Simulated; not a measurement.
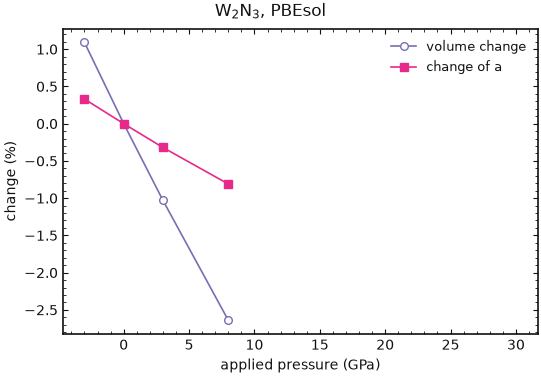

The figure shows the volume change and change of a against applied pressure for W₂N₃, space group Cm (No. 8).

Cell as given: a = 4.954 Å, b = 4.954 Å, c = 5.316 Å, α = 99.10°, β = 99.10°, γ = 119.67°; 10 atoms.

Method: volume, enthalpy and cell of a crystal along a series of hydrostatic pressures at zero temperature, keeping its symmetry; changes are against the given cell; the k mesh follows the cell and the gap; plane waves with PAW datasets, Γ-centred k mesh. Level: PBEsol, no spin polarisation.

- wave cutoff: 420 eV
- occupations: Gaussian
- k mesh at zero pressure: 8×8×8
- smearing width at zero pressure: 0.1 eV

The change of b equals the change of a.

The points at applied pressure 15 GPa and 30 GPa are left out of the plot. What values does the calculation give there?

```csv
applied pressure (GPa),volume change (%),change of a (%)
15,-4.68,-1.44
30,-8.44,-2.62
```

Run times: 6 timed runs behind this (inputs of 10 atoms) took 78 s to 7.8 min of wall time each (median 98 s), on 2 threads of AMD EPYC 9R45 (Zen 5) or Arm Neoverse V1. Of these: PBEsol cell relaxation, 7.8 min. The hosts were shared, so the times are rough. The program was a development build.
